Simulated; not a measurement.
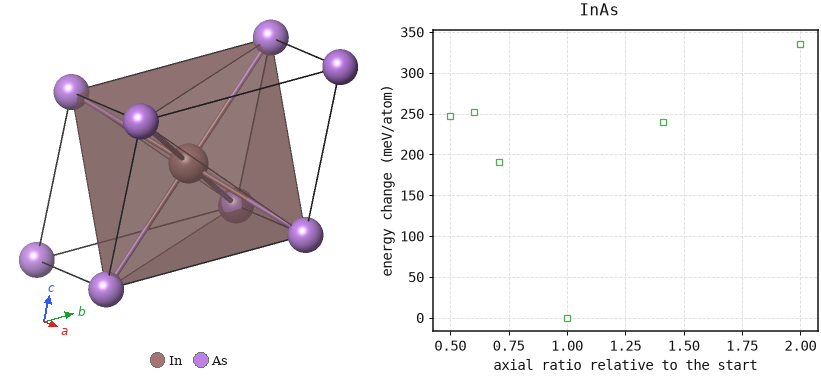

Plotted: energy change against relative axial ratio for InAs, space group Fm-3m (No. 225). The cell is drawn beside the plot.

Starting cell:
```yaml
crystal:
  lattice:
    - [0.00000, 2.87730, 2.87730]
    - [2.87730, 0.00000, 2.87730]
    - [2.87730, 2.87730, 0.00000]
  atoms:
    - { symbol: In, position: [0.50000, 0.50000, 0.50000] }
    - { symbol: As, position: [0.00000, 0.00000, 0.00000] }
```

Computed with an electronic-structure code: deformation of a crystal at fixed volume, lengths along the axis scaled against those across it, fractional coordinates fixed, by plane-wave density functional theory with PAW datasets, free energies less that of the undisturbed cell, pressure positive in compression; scalar-relativistic. Level: PBEsol, no spin polarisation.

- wave cutoff: 420 eV
- k mesh: 16×16×16
- occupations: Gaussian
- smearing width: 0.15 eV
- k shift: (0, 0, 0) (mesh steps)
- start: as given
- path: trigonal
- axis direction: (0.5774, 0.5774, 0.5774) (Cartesian unit vector)

From this curve and the settings, what does the calculation give for the pressure at the same points?

The pressure goes from −5.136 GPa at relative axial ratio 0.50 to −4.455 GPa at 2.00, not monotonically, with a high of −2.996 GPa at 1.41.

| axial ratio relative to the start | pressure (GPa) |
| --- | --- |
| 0.50 | −5.136 |
| 0.60 | −4.312 |
| 0.71 | −3.591 |
| 1.00 | −3.338 |
| 1.41 | −2.996 |
| 2.00 | −4.455 |

Keep in mind: reference crystal is not relaxed.

Time and hardware: 6 of the runs behind this (PBEsol single point; inputs of 2 atoms) took 12 to 37 s of wall time each (median 32 s), on one thread (processor not recorded). The program was a development build.
